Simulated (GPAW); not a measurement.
# MnIr (R-3m) in GPAW: equation of state with r2SCAN

Aim: the equation of state of MnIr with r2SCAN.

Everything below comes from runs of GPAW 26.7.0. Logs are shortened: lines on timing, memory, paths and dates and some standing lists are left out, and cuts for length are marked. The log counts tension as positive stress, the text compression.

## 1. The crystal as given

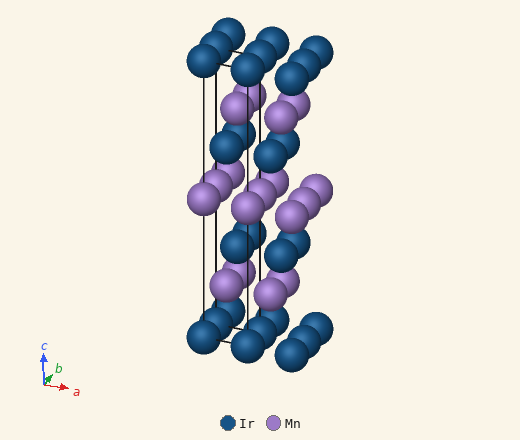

The structure, seen slightly off an axis (iridium blue, manganese light purple).

The cell comes from a database or a generator and needn't be the stable form of this composition.

## 2. Equation of state, r2SCAN, collinear spin, ferromagnetic start

Contents of run.py:

```python
from ase import Atoms
from ase.eos import EquationOfState
from ase.io import Trajectory
from ase.units import GPa
from ase.parallel import parprint
from gpaw import GPAW, PW

atoms = Atoms(['Ir', 'Mn'],
              cell=[[1.3245967099, 0.764756267, 4.2398614195],
                    [-1.3245967099, 0.764756267, 4.2398614195],
                    [0.0, -1.5295125341, 4.2398614195]],
              scaled_positions=[[0.0, 0.0, 0.0],
                                [0.5, 0.5, 0.5]],
              pbc=True)
atoms.set_initial_magnetic_moments([0.6, 4.0])

traj = Trajectory('eos.traj', 'w')
volumes, energies = [], []
for x in [0.94, 0.96, 0.98, 1.0, 1.02, 1.04, 1.06]:
    a = atoms.copy()
    a.set_cell(atoms.cell * x**(1 / 3), scale_atoms=True)
    calc = GPAW(mode=PW(600),
                xc='MGGA_X_R2SCAN+MGGA_C_R2SCAN',
                kpts={'size': (8, 8, 8), 'gamma': True},
                occupations={'name': 'fermi-dirac', 'width': 0.05},
                nbands=28,
                convergence={'density': 1e-05, 'energy': 1e-05},
                maxiter=150,
                txt=f'eos-{x:.2f}.txt')
    a.calc = calc
    energies.append(a.get_potential_energy(force_consistent=True))
    volumes.append(a.get_volume())
    p = -a.get_stress()[:3].mean() / GPa
    calc.write(f'eos-{x:.2f}.gpw')
    traj.write(a)
    parprint(f'{x:.2f} {volumes[-1]:10.4f} A^3 {energies[-1]:14.6f} eV {p:9.3f} GPa', flush=True)

v0, e0, B = EquationOfState(volumes, energies, eos='birchmurnaghan').fit()
parprint(f'V0 = {v0:.4f} A^3, E0 = {e0:.6f} eV, B0 = {B / GPa:.2f} GPa')
```

Potentials or basis: GPAW PAW data sets (gpaw-data 1.2.1), pw.

The run is started by

```bash
$ OMP_NUM_THREADS=1 mpirun -n 4 gpaw python run.py
```

The log of the run:

```text
__  _  _
 | _ |_)|_||  |
 |__||  | ||/\| - 26.7.0

Input parameters:
  mode=PW(ecut=600.0),
  convergence={'density': 1e-05, 'energy': 1e-05},
  kpts=MonkhorstPack(size=(8, 8, 8), gamma=True),
  maxiter=150,
  nbands=28,
  occupations=Occupations(name='fermi-dirac', width=0.05),
  xc=XC(name='MGGA_X_R2SCAN+MGGA_C_R2SCAN')

Diagonalizing LCAO Hamiltonian
Converting LCAO to pw mode

       Mn

       Ir

Atoms  # Å, Bohr magnetons
|   | symbol |        x |         y |        z |    initial magnetic moments |
|---|--------|----------|-----------|----------|-----------------------------|
| 0 |     Ir | 0.000000 |  0.000000 | 0.000000 | ( 0.0000,  0.0000,  0.6000) |
| 1 |     Mn | 0.000000 | -0.000000 | 6.229964 | ( 0.0000,  0.0000,  4.0000) |

Unit cell  # Å
| periodic |         x |         y |        z |  lengths |    angles |
|----------|-----------|-----------|----------|----------|-----------|
|      yes |  1.297557 |  0.749145 | 4.153309 | 4.415297 | 34.180480 |
|      yes | -1.297557 |  0.749145 | 4.153309 | 4.415297 | 34.180480 |
|      yes |  0.000000 | -1.498289 | 4.153309 | 4.415297 | 34.180480 |

Number of symmetries: 12
Symmetry operations  # r_c * U_cc + t_c -> r_c
|    | kind |            matrix            |
|----|------|------------------------------|
|  0 |  E   |  1, 0, 0,  0, 1, 0,  0, 0, 1 |
|  1 |  σ   |  1, 0, 0,  0, 0, 1,  0, 1, 0 |
|  2 |  σ   |  0, 1, 0,  1, 0, 0,  0, 0, 1 |
|  3 |  C3  |  0, 1, 0,  0, 0, 1,  1, 0, 0 |
|  4 |  C3  |  0, 0, 1,  1, 0, 0,  0, 1, 0 |
|  5 |  σ   |  0, 0, 1,  0, 1, 0,  1, 0, 0 |
|  6 |  C2  |  0, 0,-1,  0,-1, 0, -1, 0, 0 |
|  7 |  S6  |  0, 0,-1, -1, 0, 0,  0,-1, 0 |
|  8 |  S6  |  0,-1, 0,  0, 0,-1, -1, 0, 0 |
|  9 |  C2  |  0,-1, 0, -1, 0, 0,  0, 0,-1 |
| 10 |  C2  | -1, 0, 0,  0, 0,-1,  0,-1, 0 |
| 11 |  i   | -1, 0, 0,  0,-1, 0,  0, 0,-1 |

BZ-sampling:
  Number of BZ points: 512
  Number of IBZ points: 65

  Monkhorst-Pack size: [8, 8, 8]
  Monkhorst-Pack shift: [0.0625, 0.0625, 0.0625]

K-points  # in reciprocal-cell coordinates
|     |                                coordinates |     weight |
|-----|--------------------------------------------|------------|
|   0 | (  0.00000000,   0.00000000,   0.00000000) | 0.00195312 |
|   1 | (  0.12500000,   0.00000000,  -0.12500000) | 0.01171875 |
|   2 | (  0.12500000,   0.00000000,   0.00000000) | 0.01171875 |
|   3 | (  0.12500000,   0.12500000,  -0.12500000) | 0.01171875 |
|   4 | (  0.12500000,   0.12500000,   0.00000000) | 0.01171875 |
|   5 | (  0.12500000,   0.12500000,   0.12500000) | 0.00390625 |
|   6 | (  0.25000000,  -0.12500000,  -0.12500000) | 0.01171875 |
|   7 | (  0.25000000,   0.00000000,  -0.25000000) | 0.01171875 |
|   8 | (  0.25000000,   0.00000000,  -0.12500000) | 0.02343750 |
|   9 | (  0.25000000,   0.00000000,   0.00000000) | 0.01171875 |
| ... |                                            |            |
|  64 | (  0.50000000,   0.50000000,   0.50000000) | 0.00195312 |

Plane wave coefficients: 821
Cutoff: 600.0 eV

Spin-components: 2 (collinear spins)
Bands:           28
Projectors:      12
Spin-degeneracy: 1
Datatype:        complex128

Parallelization:
  kpt:    4
  domain: 1
  band:   1

Density:
  Valence electrons: 30.0
  Components: 2
  Grid points: [25 25 25]
  Charge: 0.0  # |e|

Potential:
  Grid points: [25 25 25]

species:
  Ir:
    name:    Iridium
    Z:       77.0
    valence: 15
    core:    62
    charge:  0.0  # [|e|]
    compensation charges:
      type: gauss
      rc: 0.40  # [Å]
      lmax: 2
    cutoffs:
      filter: 2.40  # [Å]
      core: 2.36  # [Å]
    projectors
    | kind |    occ | energy [eV] | rcut [Å] |
    |------|--------|-------------|----------|
    |   6s |  2.000 |      -6.307 |    1.296 |
    |   5p |  6.000 |     -54.741 |    1.328 |
    |   6p |  0.000 |      -1.224 |    1.328 |
    |   5d |  7.000 |      -7.169 |    1.286 |
    |    s |        |      20.905 |    1.296 |
    |    d |        |      20.043 |    1.286 |

    Using partial waves for Ir as LCAO basis

  Mn:
    name:    Manganese
    Z:       25.0
    valence: 15
    core:    10
    charge:  0.0  # [|e|]
    compensation charges:
      type: gauss
      rc: 0.38  # [Å]
      lmax: 2
    cutoffs:
      filter: 2.14  # [Å]
      core: 0.86  # [Å]
    projectors
    | kind |    occ | energy [eV] | rcut [Å] |
    |------|--------|-------------|----------|
    |   3s |  2.000 |     -85.859 |    1.275 |
    |   4s |  2.000 |      -5.106 |    1.275 |
    |   3p |  6.000 |     -54.597 |    1.281 |
    |   4p |  0.000 |      -1.371 |    1.281 |
    |   3d |  5.000 |      -6.771 |    1.138 |
    |    d |        |      20.441 |    1.138 |

    Using partial waves for Mn as LCAO basis

Reference energy: -515998.937408  # eV

eigensolver:
  PPCG
  Converge bands: occupied
  niter=2

density mixing:
  MSR1-Mixer
  Pratt-step length: 0.05
  Maximum mixing coefficient: 0.75
  Old densities: 10
  SVD Regularization: 0.005
  Good broyden scale: 1.0
  Trust region scale: 1.0
  Backstep threshold: 4.0
  History deletion threshold: 6.0
  Fourier metric: weight=20.0, sigma=0.015

occupation numbers:
  Fermi-Dirac:
    width: 0.0500  # eV

poisson solver:
  ecut: 4800.0  # eV

xc functional:
  name: MGGA_X_R2SCAN+MGGA_C_R2SCAN with 2 nearest neighbor stencil

convergence criteria:
- Maximum integral of absolute [dens]ity change: 1e-05 electrons / valence electron
- Maximum [total energy] change in last 3 cyles: 1e-05 eV / valence electron
- Maximum integral of absolute [eigenst]ate change: 4e-08 eV^2 / valence electron
maximum number of iterations: 150

SCF iterations
|iter     | |      energy | eigst |  dens |  magmom |
|---------|-|-------------|-------|-------|---------|
|iter:   1| |  -43.237676 | +0.22 |       |  +4.6052|
|iter:   2| |  -38.711402 | -1.50 | -1.14 |  +4.5503|
|iter:   3| |  -38.848885 | -2.40 | -1.19 |  +4.0809|
|iter:   4| |  -38.990914 | -2.62 | -1.41 |  +3.7858|
|iter:   5| |  -39.018786 | -2.80 | -1.52 |  +3.4376|
|iter:   6| |  -39.033200 | -3.40 | -2.07 |  +3.3322|
|iter:   7| |  -39.035539 | -3.94 | -2.36 |  +3.2555|
|iter:   8| |  -39.035659 | -4.87 | -2.83 |  +3.2235|
|iter:   9| |  -39.035653c| -5.03 | -3.04 |  +3.2082|
|iter:  10| |  -39.035596c| -6.02 | -3.43 |  +3.2035|
|iter:  11| |  -39.035597c| -6.31 | -3.75 |  +3.2037|
|iter:  12| |  -39.035568c| -6.52 | -4.03 |  +3.2019|
|iter:  13| |  -39.035564c| -7.76c| -4.57 |  +3.2018|
|iter:  14| |  -39.035552c| -7.70c| -4.79 |  +3.2008|
|iter:  15| |  -39.035556c| -7.90c| -5.11c|  +3.2011|

Converged in 15 steps
Energy contributions relative to reference atoms: (reference = -515998.937408)

Energy contributions:
  Kinetic:          48.595882
  Coulomb:         -41.735497
  Zero:             -0.058586
  External:          0.000000
  Xc:              -45.829479
  Entropy:          -0.015751
  Spinorbit:         0.000000
  ----------------------------
  Free energy:     -39.043431
  Extrapolated:    -39.035556

dipole moment: (-0.000000, 0.000000, -45.244302)  # |e|*Ang

Total magnetic moment: (0.000000, 0.000000, 3.201133)

Local magnetic moments
|        x |        y |        z |
|----------|----------|----------|
| 0.000000 | 0.000000 | 0.100938 |  # Ir   0
| 0.000000 | 0.000000 | 3.005535 |  # Mn   1

Fermi level: 13.930
Eigenvalues  # (at kpt = [0.000, 0.000, 0.000])
| band index |      eig [eV] | occ [0-1] |      eig [eV] | occ [0-1] |
|------------|---------------|-----------|---------------|-----------|
|          0 |       -70.294 |     1.000 |       -65.930 |     1.000 |
|        ... |               |           |               |           |
|          8 |         6.128 |     1.000 |         6.496 |     1.000 |
|          9 |         9.418 |     1.000 |         9.867 |     1.000 |
|         10 |         9.418 |     1.000 |         9.868 |     1.000 |
|         11 |        10.530 |     1.000 |        12.325 |     1.000 |
|         12 |        10.649 |     1.000 |        12.326 |     1.000 |
|         13 |        10.650 |     1.000 |        13.428 |     1.000 |
[... 8 lines left out ...]
|         22 |        35.933 |     0.000 |        36.856 |     0.000 |
|         23 |        35.933 |     0.000 |        36.856 |     0.000 |
|        ... |               |           |               |           |
|         27 |        41.740 |     0.000 |        43.282 |     0.000 |

No gap
No difference between direct/indirect transitions

Stress tensor  # eV/Ang^3
|         x |         y |         z |
|-----------|-----------|-----------|
| -0.311938 | -0.000000 |  0.000000 |
| -0.000000 | -0.311938 | -0.000000 |
|  0.000000 | -0.000000 | -0.227879 |

# Writing to eos-0.94.gpw (mode='')
```

Run time: 19 min. Hardware: 4 MPI ranks of Arm Neoverse V2, shared host; peak memory 0.99 GiB.

What came out:

```yaml
Equilibrium_volume: "14.05 Å³/atom (rough: see the caveat)"
Bulk_modulus_at_fixed_shape_and_positions: 276 GPa (rough)
```

Energy against volume, from the lowest point:
```tsv
volume (Å³/atom)	energy (meV/atom)
12.112	253.04
12.369	184.79
12.627	127.09
12.885	80.32
13.143	44.13
13.400	17.66
13.658	0.00
```

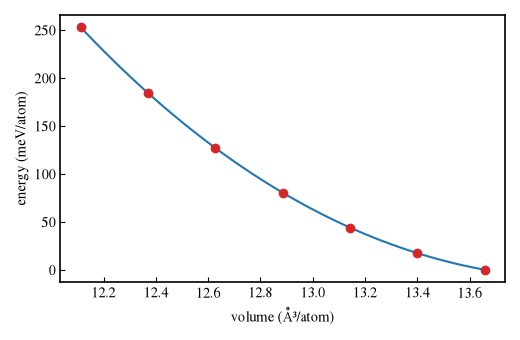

E(V) and its fit.

Caveat: the fit is doubtful: noisy points or a state that changes with volume; the minimum lies outside the volumes run; the cell was scaled at fixed shape and fractional positions, which overstates the stiffness of a crystal with free parameters, most of all of layers and chains; the PAW data sets were made with another functional, which shifts forces and pressure a little; the program warned that so skewed a cell can give wrong results. The run has no spin-orbit coupling, so splittings on Ir are missing.
